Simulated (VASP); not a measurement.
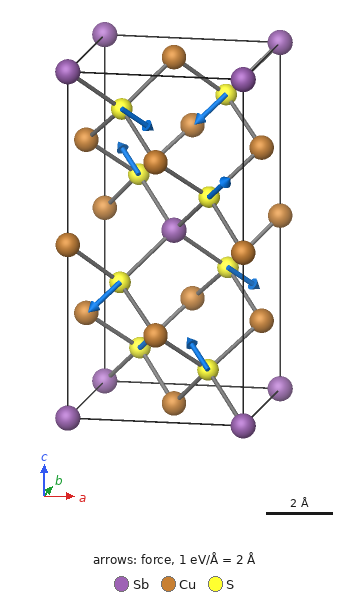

Starting geometry of crystalline Cu3SbS4 (set up in I-42m) with the computed forces as blue arrows. A ball-and-stick model of the conventional cell (2 times the calculation's cell), seen slightly off an axis. Lengths and directions refer to the drawn axes.

The run lets the atoms move in a fixed cell. The cell is held at a strain of 1.0 % (biaxial xy).

Theory: Kohn-Sham DFT of a periodic cell, PBE, VASP PAW PBE potentials, recommended (VASP).

Input file:
```
PREC = Accurate
ENCUT = 520
EDIFF = 1E-6
ISMEAR = -1
SIGMA = 0.05
LREAL = F
LASPH = T
NELM = 60
ALGO = Fast
ISIF = 2
LWAVE = F
LCHARG = F
GGA = PE
IBRION = 2
NSW = 40
EDIFFG = -0.005
```

Run as
```bash
cat potpaw_PBE.64/Sb/POTCAR potpaw_PBE.64/Cu/POTCAR potpaw_PBE.64/S/POTCAR > POTCAR
mpirun -np 1 vasp_std > vasp.out
```

**What follows when this structure is relaxed?**

It isn't relaxed: the largest force vector, on S atoms, is 0.71 eV/Å. The atoms end up moving mostly along the starting forces (cosine between the two patterns 0.99). The energy falls by 0.116 eV per cell of the calculation in 7 geometry steps. The largest force component goes from 0.41 to 0.00072 eV/Å. The largest moves, 0.092 Å, are those of S atoms. Cu and Sb stay in place. The cell stays as it was. Near-neighbour distances that change, for instance: S–Sb 2.400 → 2.491 Å, Cu–S 2.347 → 2.308 Å, Cu–S 2.325 → 2.304 Å. Among the angles between lasting bonds that change: S–Cu–S 107.5° → 103.4°, Sb–S–Cu 108.2° → 105.9°, Cu–S–Cu 110.0° → 112.2°. The space group stays I-42m (No. 121).

Time and hardware: the PBE relaxation behind this (8 atoms in its input) took 26 min of wall time on one MPI rank of Intel Xeon Platinum 8488C (Sapphire Rapids). The host was shared, so the time is rough.
